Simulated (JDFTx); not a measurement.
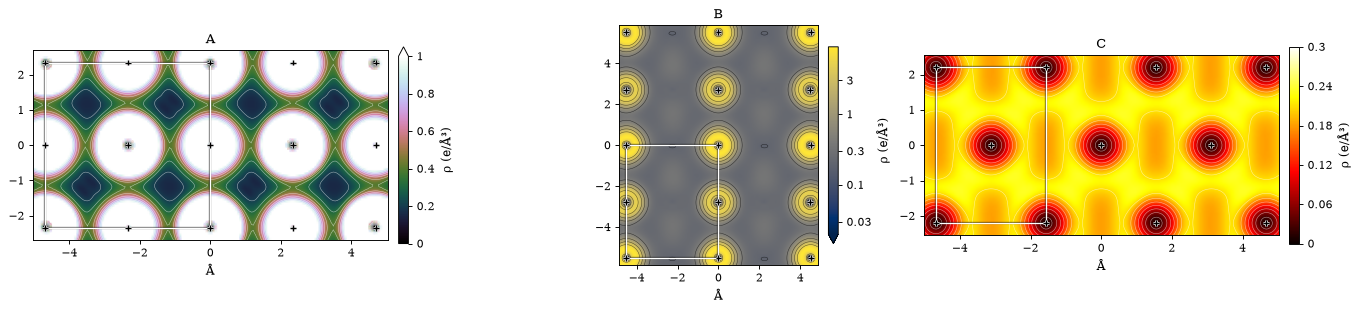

The valence charge density (pseudo) of 3 systems, each on a plane through atoms (crosses mark nuclei in the plane).

Theory: Kohn-Sham DFT of a periodic cell, PBE, PseudoDojo-SR-PBE-0.5-standard (JDFTx).

System 1: Al, the (110) plane of the conventional cell. Space group Im-3m; a cell that goes back to a database of computed crystals (as listed there, or changed since), not necessarily the ambient phase; computed pressure about 9 GPa in this cell.

```cif
data_structure
_symmetry_space_group_name_H-M 'P 1'
_symmetry_Int_Tables_number 1
_cell_length_a 3.1175
_cell_length_b 3.1175
_cell_length_c 3.1175
_cell_angle_alpha 90.000
_cell_angle_beta 90.000
_cell_angle_gamma 90.000
_cell_volume 30.30
loop_
_atom_site_label
_atom_site_type_symbol
_atom_site_fract_x
_atom_site_fract_y
_atom_site_fract_z
_atom_site_occupancy
Al1 Al 0.00000 0.00000 0.00000 1
Al2 Al 0.50000 0.50000 0.50000 1
```

System 2: NbRu, the (010) plane of the standardised cell. Space group Cm; changed on purpose from its base cell (atoms moved at random by about 0.05 A).

```xyz
6
Lattice="3.1840 3.1840 0.0000 -3.1840 0.0000 -3.1840 -3.1840 3.1840 3.1840" Properties=species:S:1:pos:R:3 pbc="T T T"
Ru   -1.5806    1.5806   -1.6034
Ru   -1.5806    1.5806    1.5806
Ru   -1.5806    4.7646    1.5806
Nb   -3.1570    3.1460   -0.0385
Nb    0.0270    3.1460   -0.0385
Nb    0.0270    6.3300    3.1455
```

System 3: ZrN, the (010) plane of the conventional cell. Space group Fm-3m; computed pressure about −13 GPa in this cell.

Q: Which map belongs to which system?

A: Panel A is system 3, ZrN: the plane holds Zr and N. Zr–N (2.35 Å): the density is about 0.4 e/Å³ at the midpoint. Panel B is system 2, NbRu: the plane holds Ru and Nb. Nb–Ru (2.72 Å): ρ at the midpoint is about 0.37 e/Å³. Panel C is system 1, Al: the plane holds Al. Al–Al (2.70 Å): ρ is about 0.23 e/Å³ halfway.

Wall times: PBE equation of state (2 runs), 8.6 to 68 s each on one thread of Arm Neoverse V1; PBE single point (2 atoms), 9.3 min on one thread of Arm Neoverse V2. Launch command of the longest: `jdftx -c 1 -i NbRu.in -o NbRu.out`. The times give a sense of scale, and aren't a controlled comparison. The hosts were shared with other jobs.
